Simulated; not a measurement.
# Tl5Te3: a trial structure relaxed

Aim: relax Tl5Te3 from this start, structure reported for this formula (I4/mcm, No. 140), and see where it ends.

Computed with an electronic-structure code (DFT PBE, scalar-relativistic, plane waves, PAW, unless a step's input says otherwise).

### 1 The system as given

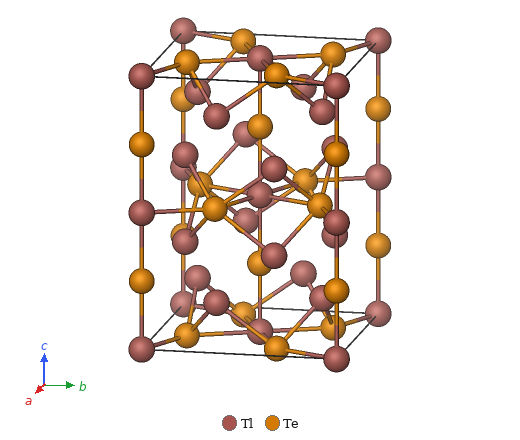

The starting structure, seen slightly off an axis (thallium brown, tellurium orange). Atoms on the faces are drawn again on the opposite ones. The cell drawn here is the conventional one.

Structure file:

```
Tl Te
1.0
    -4.46500    4.46500    6.29450
     4.46500   -4.46500    6.29450
     4.46500    4.46500   -6.29450
Tl Te
10 6
Direct
  0.80640 0.30640 0.79520
  0.30640 0.51120 0.50000
  0.51120 0.01120 0.20480
  0.01120 0.80640 0.50000
  0.69360 0.48880 0.50000
  0.19360 0.69360 0.20480
  0.98880 0.19360 0.50000
  0.48880 0.98880 0.79520
  0.00000 0.00000 0.00000
  0.50000 0.50000 0.00000
  0.84130 0.34130 0.18260
  0.34130 0.15870 0.50000
  0.15870 0.65870 0.81740
  0.65870 0.84130 0.50000
  0.25000 0.25000 0.00000
  0.75000 0.75000 0.00000
```

### 2 A first look at the start

File input.yaml:

```yaml
crystal:
  lattice:
    - [-4.465, 4.465, 6.2945]
    - [4.465, -4.465, 6.2945]
    - [4.465, 4.465, -6.2945]
  atoms:
    - { symbol: Tl, position: [0.8064, 0.3064, 0.7952] }
    - { symbol: Tl, position: [0.3064, 0.5112, 0.5] }
    - { symbol: Tl, position: [0.5112, 0.0112, 0.2048] }
    - { symbol: Tl, position: [0.0112, 0.8064, 0.5] }
    - { symbol: Tl, position: [0.6936, 0.4888, 0.5] }
    - { symbol: Tl, position: [0.1936, 0.6936, 0.2048] }
    - { symbol: Tl, position: [0.9888, 0.1936, 0.5] }
    - { symbol: Tl, position: [0.4888, 0.9888, 0.7952] }
    - { symbol: Tl, position: [0.0, 0.0, 0.0] }
    - { symbol: Tl, position: [0.5, 0.5, 0.0] }
    - { symbol: Te, position: [0.8413, 0.3413, 0.1826] }
    - { symbol: Te, position: [0.3413, 0.1587, 0.5] }
    - { symbol: Te, position: [0.1587, 0.6587, 0.8174] }
    - { symbol: Te, position: [0.6587, 0.8413, 0.5] }
    - { symbol: Te, position: [0.25, 0.25, 0.0] }
    - { symbol: Te, position: [0.75, 0.75, 0.0] }
basis:
  ecutwfc: 420
kpoints:
  mp_grid: { grid: [4, 4, 4] }
hamiltonian:
  xc: pbe
scf:
  occupations: { method: gaussian, width: 0.1 }
  lower_state_search: "off"
output:
  forces: true
  stress: true
  eigenvalues: true
```

On the command line:

```bash
> dft run input.yaml --threads 1 --pin off --max-ram 2560MiB --backend cpu --events-out ev --progress --plain --runs-dir out
```

What it wrote, shortened:

```text
Warning: RAYON_NUM_THREADS=1 ignored (pool sized by the plan → 1); use --threads N
[...]
Pseudopotentials: kind: paw
Pseudopotential: Tl, paw, valence charge 13, recommended cutoff 420 eV (normal), Tl.paw
Pseudopotential: Te, paw, valence charge 16, recommended cutoff 420 eV (normal), Te.paw
Functional definition: PBE
[...]
Crystal: 16 atoms, lattice volume = 501.954 Å³
Basis set: ecut = 420 eV, 9833 PW (Γ), exchange–correlation on 120×120×120 points (8 copies of the dense FFT grid, shifted against one another)
Bands: 136, of which v1, the nominal top of the filled ones, is band 113 counted from 1 (112 counted from 0)
Symmetry: 16 space group operations
Space group: I4/mcm (ITA 140), of the structure as read, at distance tolerance 7.9e-5 Å
k-points: 13 of 64
[...]
SCF iter   1: F=—  HF=-156325.516879 eV  |F-HF|=—  |Δ(HF+E_count)|=         —  Δρ=2.92e-3  dr2=1.28e-1  ethr=1.77e-3  ⟨swp⟩=6.2  Hψ=7001  notcnv=0  defer=49
[...]
SCF iter   8: F=-156325.470864 eV  HF=-156325.470864 eV  |F-HF|=2.97e-9  |Δ(HF+E_count)|=   1.42e-8  Δρ=1.10e-6  dr2=1.16e-8  ethr=4.42e-11  ⟨swp⟩=11.0  Hψ=9128  notcnv=0
[...]
SCF converged after 8 iterations
Free energy (F): -156325.470864 eV
[...]
E sigma→0 (E₀):  -156325.455767 eV
Entropy (-TS):   -0.030193 eV (-1.887 meV/atom)
Fermi energy:    8.915062 eV
[...]
--- Forces (eV/Å), atoms counted from 1 ---
  atom   1  Tl    -0.01805361    -0.01805361     0.01755247
  atom   2  Tl     0.01805361    -0.01805361     0.01755247
  atom   3  Tl     0.01805361     0.01805361     0.01755247
  atom   4  Tl    -0.01805361     0.01805361     0.01755247
  atom   5  Tl    -0.01805361     0.01805361    -0.01755247
  atom   6  Tl     0.01805361     0.01805361    -0.01755247
  atom   7  Tl     0.01805361    -0.01805361    -0.01755247
  atom   8  Tl    -0.01805361    -0.01805361    -0.01755247
[...]
--- Stress (GPa, compression-positive) ---
        2.031566      -0.000000      -0.000000
       -0.000000       2.031566      -0.000000
        0.000000      -0.000000       2.309603
  P = ⅓ Tr σ = 2.1242 GPa (21.242 kbar)
--- Band table (eV; the first three rows and the last of 13) ---
[...]
```

Wall time 26 s (1 thread of Intel Xeon 6975P-C (Granite Rapids), shared host); peak memory 1.1 GiB.

The probe gives pressure 2.1 GPa, largest force 0.10 eV/Å, gap on this mesh none (metal). The gap decides the next run's mesh: 6×6×6 points.

### 3 Full relaxation

Changes to input.yaml since step 2:

```diff
@@ -25,3 +25,3 @@
 kpoints:
-  mp_grid: { grid: [4, 4, 4] }
+  mp_grid: { grid: [6, 6, 6] }
 hamiltonian:
@@ -30,3 +30,2 @@
   occupations: { method: gaussian, width: 0.1 }
-  lower_state_search: "off"
 output:
@@ -35 +34,6 @@
   eigenvalues: true
+relax:
+  adjacent_minimum: "off"
+  f_tol: 0.01
+  max_steps: 80
+  cell: { stress_tol: 0.05 }
```

On the command line:

```bash
> dft run input.yaml --threads 1 --pin off --max-ram 2560MiB --backend cpu --events-out ev --progress --plain --runs-dir out
```

What it wrote:

```text
Warning: RAYON_NUM_THREADS=1 ignored (pool sized by the plan → 1); use --threads N
Engine: dft, x86_64-unknown-linux-gnu
Pseudopotentials: kind: paw
Pseudopotential: Tl, paw, valence charge 13, recommended cutoff 420 eV (normal), Tl.paw
Pseudopotential: Te, paw, valence charge 16, recommended cutoff 420 eV (normal), Te.paw
Functional definition: PBE
  parameter kappa = 0.804
  parameter beta = 0.06672455060314922
  exchange = pbe_x(kappa = kappa, mu = beta*pi^2/3)
  correlation = pbe_c(beta = beta)
Crystal: 16 atoms, lattice volume = 501.954 Å³
Basis set: ecut = 420 eV, 9833 PW (Γ), exchange–correlation on 120×120×120 points (8 copies of the dense FFT grid, shifted against one another)
Bands: 136, of which v1, the nominal top of the filled ones, is band 113 counted from 1 (112 counted from 0)
Symmetry: 16 space group operations
Space group: I4/mcm (ITA 140), of the structure as read, at distance tolerance 7.9e-5 Å
k-points: 30 of 216
Non-local potential: Tl, projectors of the file, l = 0: 2, l = 1: 2, l = 2: 2, l = 3: 1
Non-local potential: Te, projectors of the file, l = 0: 2, l = 1: 2, l = 2: 2, l = 3: 2
PAW form: soft (Blöchl's): semilocal exchange-correlation on the pseudo side does not see the compensation charge
PAW one-centre angular grid: Tl, 590 points (default); XC on 64 Gauss nodes
PAW one-centre angular grid: Te, 590 points (default); XC on 64 Gauss nodes
Initial density: superposition of atomic densities (neutral atoms: chi_scale 0, normalization atom), corrected by the library's trained network
Initial wavefunctions: pseudopotential atomic-orbital guess
Functional: x = pbe(κ = 0.804, μ = 0.2195149727645171), c = pbe(β = 0.06672455060314922)
SCF iter   1: F=—  HF=-156325.522273 eV  |F-HF|=—  |Δ(HF+E_count)|=         —  Δρ=2.69e-3  dr2=1.03e-1  ethr=1.77e-3  ⟨swp⟩=6.2  Hψ=16030  notcnv=0  defer=103
preconditioner: auto → Kerker (q_TF=auto, 2.389 Å⁻¹)  [metal: Δε(μ)=0.014 eV  Ē_g=11.625 eV  σ=0.100 eV  W_gap=0.08  n_scr=112 (ndim 8)  ℏωp=21.4 eV  f_vac=0.000  D(μ)=5.87/eV (n_scr^D=26)]
SCF iter   2: F=—  HF=-156325.494580 eV  |F-HF|=—  |Δ(HF+E_count)|=   2.77e-2  Δρ=1.76e-3  dr2=5.08e-2  ethr=4.55e-5  ⟨swp⟩=2.1  Hψ=6176  notcnv=0  defer=113
SCF iter   3: F=—  HF=-156325.482638 eV  |F-HF|=—  |Δ(HF+E_count)|=   1.19e-2  Δρ=3.85e-4  dr2=3.20e-3  ethr=2.25e-5  ⟨swp⟩=2.0  Hψ=4537  notcnv=0  defer=113
SCF iter   4: F=—  HF=-156325.481999 eV  |F-HF|=—  |Δ(HF+E_count)|=   6.39e-4  Δρ=2.06e-4  dr2=8.50e-4  ethr=1.42e-6  ⟨swp⟩=2.5  Hψ=6354  notcnv=0  defer=113
SCF iter   5: F=—  HF=-156325.481826 eV  |F-HF|=—  |Δ(HF+E_count)|=   1.73e-4  Δρ=7.04e-5  dr2=7.45e-5  ethr=3.76e-7  ⟨swp⟩=2.0  Hψ=4343  notcnv=0  defer=113
SCF iter   6: F=—  HF=-156325.481628 eV  |F-HF|=—  |Δ(HF+E_count)|=   1.98e-4  Δρ=2.17e-5  dr2=4.14e-6  ethr=3.30e-8  ⟨swp⟩=2.1  Hψ=5319  notcnv=0  defer=118
SCF iter   7: F=—  HF=-156325.481630 eV  |F-HF|=—  |Δ(HF+E_count)|=   1.76e-6  Δρ=6.86e-6  dr2=3.89e-7  ethr=1.83e-9  ⟨swp⟩=2.0  Hψ=6077  notcnv=0  defer=118
SCF iter   8: F=-156325.481630 eV  HF=-156325.481630 eV  |F-HF|=5.94e-9  |Δ(HF+E_count)|=   1.18e-7  Δρ=1.85e-6  dr2=3.01e-8  ethr=4.42e-11  ⟨swp⟩=12.0  Hψ=21639  notcnv=0
SCF 1 converged in 8 iterations: F = -156325.481630 eV  dr2 = 3.01e-8
relax step   1: F+E_penalty+E_count = -156325.48162966 eV  Δ(F+E_penalty+E_count) = +0.000e0 eV  max|allowed force component| = 6.900e-2 eV/Å  Δτ_max = 0.0000 Å  P = +2.094 GPa  Ω = 501.954 Å³  (8 SCF iters, dr2 threshold 1.00e-7 eV, accepted)
[... 14 lines left out ...]
relax step   2: F+E_penalty+E_count = -156325.68815186 eV  Δ(F+E_penalty+E_count) = -2.065e-1 eV  max|allowed force component| = 1.146e-1 eV/Å  Δτ_max = 0.0232 Å  P = -0.014 GPa  Ω = 535.662 Å³  energy of the carried Pulay correction = -7.151e-3 eV  (7 SCF iters, dr2 threshold 1.60e-6 eV, accepted)
[... 11 lines left out ...]
relax step   3: F+E_penalty+E_count = -156325.70997237 eV  Δ(F+E_penalty+E_count) = -2.182e-2 eV  max|allowed force component| = 7.493e-3 eV/Å  Δτ_max = 0.0367 Å  P = +0.007 GPa  Ω = 538.716 Å³  energy of the carried Pulay correction = -7.762e-3 eV  (6 SCF iters, dr2 threshold 8.21e-7 eV, accepted)
[... 11 lines left out ...]
relax step   4: F+E_penalty+E_count = -156325.71190844 eV  Δ(F+E_penalty+E_count) = -1.936e-3 eV  max|allowed force component| = 4.825e-3 eV/Å  Δτ_max = 0.0060 Å  P = -0.006 GPa  Ω = 539.489 Å³  energy of the carried Pulay correction = -7.915e-3 eV  (6 SCF iters, dr2 threshold 4.63e-8 eV, accepted)
[... 12 lines left out ...]
relax step   5: F+E_penalty+E_count = -156325.71465765 eV  Δ(F+E_penalty+E_count) = -2.749e-3 eV  max|allowed force component| = 1.031e-3 eV/Å  Δτ_max = 0.0027 Å  P = +0.011 GPa  Ω = 539.153 Å³  energy of the carried Pulay correction = -7.849e-3 eV  (7 SCF iters, dr2 threshold 2.56e-8 eV, accepted)
[... 11 lines left out ...]
relax step   6: F+E_penalty+E_count = -156325.72181517 eV  Δ(F+E_penalty+E_count) = -7.158e-3 eV  max|allowed force component| = 8.791e-4 eV/Å  Δτ_max = 0.0000 Å  P = +0.004 GPa  Ω = 539.153 Å³  stress off target by 1.77e-2 GPa  SCF on the basis re-selected at this cell (its energy is not comparable with the rows above)  (6 SCF iters)
basis re-selected at this cell: Δ(F+E_penalty+E_count) = -7.158e-3 eV, ΔP = -0.007 GPa vs the last step (what re-selecting the basis moved, of the pressure what is left beyond the Pulay correction that the steps carried, after the strain that the cell walked since its last selection, with what the two solves' SCF thresholds leave and, on support functions, any second-order correction that the steps lacked; it is no measure of the basis error at this ecutwfc). The dense FFT grid was sized anew with the basis: this SCF ran on 64×64×64 points, the steps before it on 60×60×60, so part of this shift can come from that change (see relax.cell in the input reference). This SCF's stress stands 1.77e-2 GPa from its target on what of the cell is left free (relax.cell.stress_tol is 5.00e-2 GPa) and its largest allowed force component is 8.79e-4 eV/Å (relax.f_tol is 1.00e-2 eV/Å): within both
SCF converged after 6 iterations
Free energy (F): -156325.721815 eV
Harris-Foulkes:  -156325.721815 eV  (|F-HF|=5.82e-11)
Internal energy: -156325.694026 eV  (E = F + TS)
E sigma→0 (E₀):  -156325.707921 eV
Entropy (-TS):   -0.027789 eV (-1.737 meV/atom)
Fermi energy:    7.864396 eV
--- Per-component energies (eV) ---
  E_band       = -1735.792448
  E_kinetic    = 4405.073133
  E_local      = -17329.072273  (includes V_loc(G=0)·N_el)
  E_nonlocal   = 1314.052475
  E_hartree    = 8455.863165
  E_xc         = -3051.140639
  E_vxc        = -2041.704763  (∫ρ·V_xc dr)
  E_paw        = -129608.281873  (= ΣΔE_a)
  E_vpaw       = -4995.866869  (= ΣTr[D̂ρ^β])
  E_aug_tail   = -0.000792  (compensation charges beyond the density's cutoff)
  E_ewald      = -20512.187222
  E_smearing   = -0.027789  (= −TS)
  E_closure    = -0.000000  (closes the sum)
  Σ components = -156325.721815   (vs F -156325.721815, Δ=0.00e0)
--- Forces (eV/Å), atoms counted from 1 ---
  atom   1  Tl    -0.00002383    -0.00002383     0.00019097
  atom   2  Tl     0.00002383    -0.00002383     0.00019097
  atom   3  Tl     0.00002383     0.00002383     0.00019097
  atom   4  Tl    -0.00002383     0.00002383     0.00019097
  atom   5  Tl    -0.00002383     0.00002383    -0.00019097
  atom   6  Tl     0.00002383     0.00002383    -0.00019097
  atom   7  Tl     0.00002383    -0.00002383    -0.00019097
  atom   8  Tl    -0.00002383    -0.00002383    -0.00019097
  atom   9  Tl    -0.00000000    -0.00000000     0.00000000
  atom  10  Tl    -0.00000000     0.00000000     0.00000000
  atom  11  Te     0.00087911     0.00087911     0.00000000
  atom  12  Te    -0.00087911     0.00087911    -0.00000000
  atom  13  Te    -0.00087911    -0.00087911     0.00000000
  atom  14  Te     0.00087911    -0.00087911     0.00000000
  atom  15  Te    -0.00000000     0.00000000     0.00000000
  atom  16  Te     0.00000000    -0.00000000     0.00000000
  max |Σ_I F_I| component: 8.02e-18 eV/Å
--- Stress (GPa, compression-positive) ---
       -0.002844       0.000000      -0.000000
        0.000000      -0.002844      -0.000000
       -0.000000      -0.000000       0.017690
  P = ⅓ Tr σ = 0.0040 GPa (0.040 kbar)
--- Band table (eV; the first three rows and the last of 30) ---
  k-point 0: bands = ["-28.1339", "-28.1338", "-28.1334", "-28.1334", "-28.1331", "-28.1329", "-28.1326", "-28.1326", "-28.1119", "-28.1119", "-28.1119", "-28.1118", "-28.1117", "-28.1116", "-28.1112", "-28.1112", "-28.1027", "-28.1026", "-28.1021", "-28.1021", "-28.0535", "-28.0535", "-28.0283", "-28.0283", "-28.0283", "-28.0283", "-27.9545", "-27.9545", "-27.9545", "-27.9544", "-3.4393", "-3.3094", "-3.2361", "-3.2361", "-3.1532", "-3.0885", "-3.0810", "-3.0725", "-3.0710", "-3.0710", "-3.0707", "-3.0602", "-3.0559", "-3.0559", "-3.0422", "-3.0186", "-3.0028", "-3.0004", "-2.9992", "-2.9956", "-2.9956", "-2.9915", "-2.9884", "-2.9734", "-2.9734", "-2.9716", "-2.9716", "-2.9654", "-2.9406", "-2.9406", "-2.9388", "-2.9388", "-2.9382", "-2.9265", "-2.9144", "-2.9112", "-2.8987", "-2.8945", "-2.8866", "-2.8866", "-2.8865", "-2.8700", "-2.8687", "-2.8683", "-2.8683", "-2.8507", "-2.8407", "-2.8407", "-2.8373", "-2.8373", "-2.8367", "-1.9532", "-1.9409", "-1.9409", "-1.7626", "-1.6637", "1.6881", "1.9170", "2.1236", "2.1488", "2.1488", "2.2083", "2.5446", "2.5933", "2.5933", "3.1671", "5.8373", "5.9993", "6.1007", "6.1370", "6.1370", "6.4713", "6.4713", "6.5213", "6.8572", "6.8572", "6.9507", "7.3742", "7.3742", "7.3823", "7.4004", "7.4004", "8.2487", "8.2849", "8.9528", "9.2070", "9.7013", "9.9389", "9.9588", "9.9588", "10.3503", "10.4695", "10.4695", "10.5841", "10.8680", "11.1627", "11.1627", "11.3424", "11.3424", "11.3425", "11.6995", "11.6995", "11.7180", "12.3572", "12.9198", "13.1574"]
[... 3 lines left out ...]
--- Relaxed structure (5 steps of the walk, 5 accepted, 1 SCFs on fresh bases) ---
  F+E_penalty+E_count = -156325.72181517 eV   max|allowed force component| = 8.791e-4 eV/Å   (the final SCF, on the basis selected at the relaxed cell)
  cell:  # Å, volume = 539.1534 Å³
    - [-4.5196958099225695, 4.5196958099225695, 6.598328452891669]
    - [4.5196958099225695, -4.5196958099225695, 6.598328452891669]
    - [4.5196958099225695, 4.5196958099225695, -6.598328452891669]
  atoms:
    - { symbol: Tl, position: [0.8044167047852286, 0.30441670478522864, 0.7980094256654722] }
    - { symbol: Tl, position: [0.30441670478522864, 0.5064072791197565, 0.4999999999999999] }
    - { symbol: Tl, position: [0.5064072791197565, 0.006407279119756526, 0.20199057433452788] }
    - { symbol: Tl, position: [0.006407279119756498, 0.8044167047852286, 0.5] }
    - { symbol: Tl, position: [0.6955832952147714, 0.4935927208802434, 0.49999999999999994] }
    - { symbol: Tl, position: [0.19558329521477136, 0.6955832952147714, 0.20199057433452788] }
    - { symbol: Tl, position: [0.9935927208802435, 0.19558329521477136, 0.5] }
    - { symbol: Tl, position: [0.49359272088024353, 0.9935927208802435, 0.7980094256654722] }
    - { symbol: Tl, position: [6.278773784616403e-20, -9.531513537121033e-22, 6.829380985700925e-20] }
    - { symbol: Tl, position: [0.49999999999999994, 0.49999999999999994, 6.829380985700977e-20] }
    - { symbol: Te, position: [0.8424654944654058, 0.34246549446540575, 0.1849309889308116] }
    - { symbol: Te, position: [0.3424654944654058, 0.1575345055345942, 0.5] }
    - { symbol: Te, position: [0.1575345055345942, 0.6575345055345944, 0.8150690110691885] }
    - { symbol: Te, position: [0.6575345055345942, 0.8424654944654058, 0.5] }
    - { symbol: Te, position: [0.24999999999999997, 0.24999999999999997, 6.829380985700971e-20] }
    - { symbol: Te, position: [0.75, 0.75, 6.829380985700964e-20] }
```

Run time: 7.3 min. Hardware: 1 thread of Intel Xeon 6975P-C (Granite Rapids), shared host; peak memory 1.8 GiB.

Step by step:

```
step  energy from step 1 (eV/cell)  largest force component (eV/Å)  pressure (GPa)  volume (Å³)
   1                        0.0000                          0.0690            2.09       501.95
   2                       -0.2065                          0.1146           -0.01       535.66
   3                       -0.2283                          0.0075            0.01       538.72
   4                       -0.2303                          0.0048           -0.01       539.49
   5                       -0.2330                          0.0010            0.01       539.15
   6                       -0.2402                          0.0009            0.00       539.15
```

Step 1 is the start. Step 6 repeats the geometry before it on a plane-wave basis chosen anew for that cell, so its energy need not be comparable with the rows above.

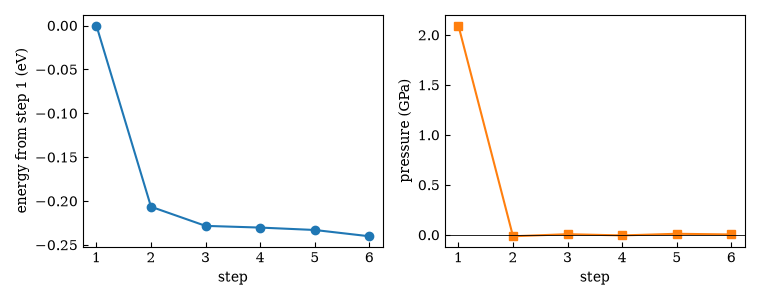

Energy and pressure along the relaxation.

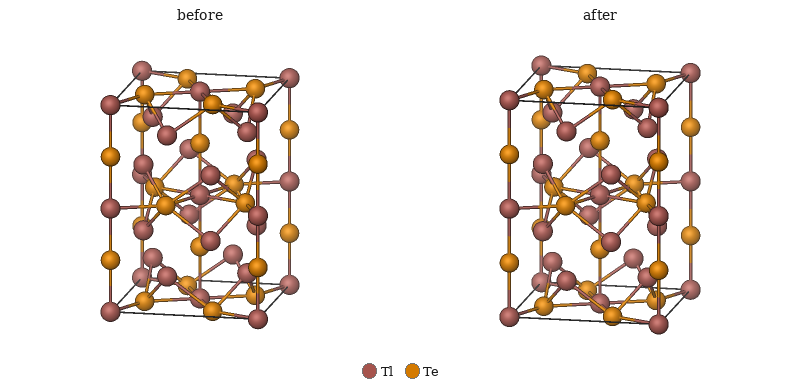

Before and after, at one scale.

Lengths and angles in the start's conventional setting:

|  | before | after | change |
| --- | --- | --- | --- |
| a (Å) | 8.930 | 9.039 | +1.2 % |
| b (Å) | 8.930 | 9.039 | +1.2 % |
| c (Å) | 12.589 | 13.197 | +4.8 % |
| volume (Å³/atom) | 31.37 | 33.70 | +7.4 % |
| shortest distance (Å) | 3.147 | 3.213 | +2.1 % |
| space group (0.01 Å) | I4/mcm | I4/mcm | same |

Forces and stress were held to the start's 16 operations: a distortion of lower symmetry was not tested.

[end of part 1 of 2]
